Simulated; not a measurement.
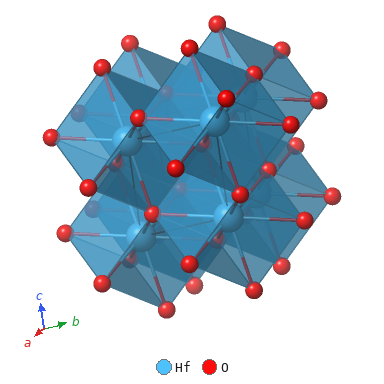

System: a slab cut from HfO₂ (slab content Hf₄O₈), space group Fm-3m (No. 225). The picture shows the bulk cell.

The given structure:
```
CELL_PARAMETERS angstrom
0.00000 2.54881 2.54881
2.54881 0.00000 2.54881
2.54881 2.54881 0.00000
ATOMIC_POSITIONS crystal
Hf 0.00000 0.00000 0.00000
O 0.25000 0.25000 0.25000
O 0.75000 0.75000 0.75000
```

One of the inputs:
```
crystal:
  lattice:
    - [3.604555675, 0.0, 0.0]
    - [-1.8022778375, 3.1216367839, 0.0]
    - [0.0, 0.0, 25.3008758455]
  atoms:
    - { symbol: O, position: [0.0, 0.0, 0.2964324257] }
    - { symbol: Hf, position: [0.6666666667, 0.3333333333, 0.3255135078] }
    - { symbol: O, position: [0.3333333333, 0.6666666667, 0.3545945898] }
    - { symbol: O, position: [0.6666666667, 0.3333333333, 0.4127567539] }
    - { symbol: Hf, position: [0.3333333333, 0.6666666667, 0.4418378359] }
    - { symbol: O, position: [0.0, 0.0, 0.470918918] }
    - { symbol: O, position: [0.3333333333, 0.6666666667, 0.529081082] }
    - { symbol: Hf, position: [0.0, 0.0, 0.5581621641] }
    - { symbol: O, position: [0.6666666667, 0.3333333333, 0.5872432461] }
    - { symbol: O, position: [0.0, 0.0, 0.6454054102] }
    - { symbol: Hf, position: [0.6666666667, 0.3333333333, 0.6744864922] }
    - { symbol: O, position: [0.3333333333, 0.6666666667, 0.7035675743] }
basis:
  ecutwfc: 420
kpoints:
  mp_grid: { grid: [9, 9, 1] }
hamiltonian:
  xc: pbe
scf:
  occupations: { method: gaussian, width: 0.05 }
output:
  forces: true
  eigenvalues: true
  write_density: true
  write_potential: true
  elf: true
  volumetric_format: npy
relax:
  adjacent_minimum: "off"
  f_tol: 0.02
  max_steps: 60
efield:
  axis: 3
  dipole_correction: true
  ramp_width: 0.04
```

Run as:
```bash
dft run input.yaml --threads 1 --pin off --max-ram 2560MiB --backend cpu --events-out ev --progress --plain --runs-dir out
```

How it was computed, with an electronic-structure code: spacing and rumpling of the atomic planes of a slab cut from the relaxed bulk cell along the Miller plane (conventional indices), bottom to top, after all atoms relax, plane waves with PAW datasets, Γ-centred k mesh. Level: PBE, no spin polarisation.

| setting | value |
| --- | --- |
| space group in which the indices count | 225 |
| Miller index h | 1 |
| Miller index k | 1 |
| Miller index l | 1 |
| top plane | O |
| bottom plane | O |
| planes | 12 |
| surface cell | (1, 1) |
| slab thickness as cut | 10.3 Å |
| vacuum | 15 Å |
| surface area | 11.25 Å² |
| surface a | 3.605 Å |
| surface b | 3.605 Å |
| surface angle | 120 ° |
| slab atoms | 12 |
| wave cutoff | 420 eV |
| k mesh | 9×9×1 |
| occupations | Gaussian |
| smearing width | 0.05 eV |
| boundary | dipole corrected |

What does the calculation give for the spacing change of each pair of planes? The cases: 1–2; 2–3; 3–4; 4–5; 5–6; 6–7; 7–8; 8–9; 9–10; 10–11; 11–12.

The least value, −0.063 Å, is that of 3–4 and 9–10, and the largest, 0.054 Å, that of 1–2 and 11–12.

| pair of planes | spacing change (Å) | spacing to next (Å) | content of the two planes |
| --- | --- | --- | --- |
| 1–2 | 0.054 | 0.790 | O and Hf |
| 2–3 | 0.000 | 0.736 | Hf and O |
| 3–4 | −0.063 | 1.409 | O and O |
| 4–5 | 0.008 | 0.743 | O and Hf |
| 5–6 | −0.003 | 0.733 | Hf and O |
| 6–7 | 0.028 | 1.499 | O and O |
| 7–8 | −0.003 | 0.733 | O and Hf |
| 8–9 | 0.008 | 0.743 | Hf and O |
| 9–10 | −0.063 | 1.409 | O and O |
| 10–11 | 0.000 | 0.736 | O and Hf |
| 11–12 | 0.054 | 0.790 | Hf and O |

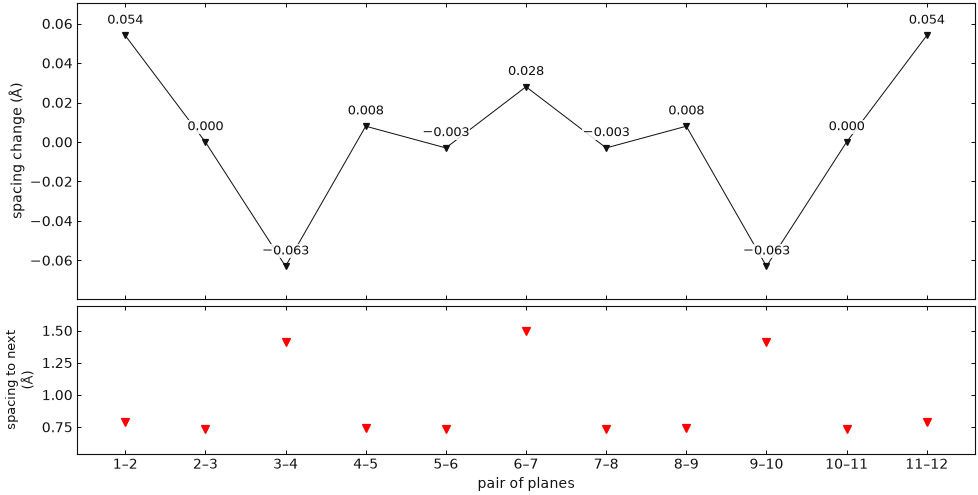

Keep in mind: odd k mesh can miss points on the zone edge; xc potential rough in thin density.

Wall-clock times with 12 atoms in the input, where recorded: PBE single point, 50 s; PBE relaxation, 4.1 min. They ran on one thread of Arm Neoverse V1. This isn't a like-for-like benchmark. The hosts were shared, so the times are rough. The program was a development build.
